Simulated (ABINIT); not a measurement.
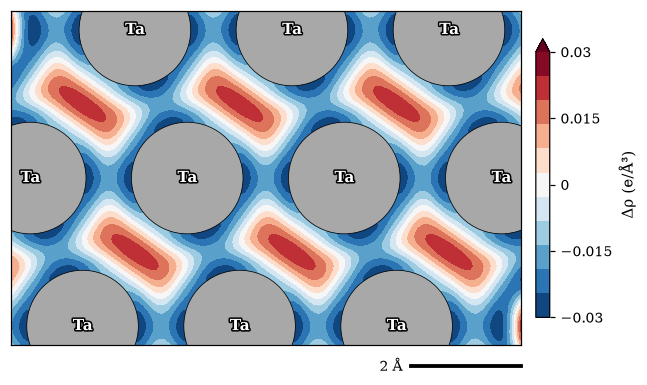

Ta. Difference of the valence pseudo-densities of two functionals at the same geometry, on the (001) plane of the calculation cell: one of HCTH407 and PW91 less the other.

Both computed with ABINIT (plane waves, PAW), on the same k-point mesh. Grey discs cover the atomic cores.

> Which was subtracted from which, and what does the map show?

It is HCTH407 less PW91. Against PW91, HCTH407 gives less density around Ta (−0.015 e/Å³ on average at 1.2 Å from the nucleus) and a change of −0.017 e/Å³ at the midpoint of Ta–Ta.

Wall times: PW91 band structure, 16 s; HCTH407 band structure, 17 s. They ran on one thread of Intel Xeon at 2.7 GHz. The times give a sense of scale, and aren't a controlled comparison. The hosts were shared with other jobs.
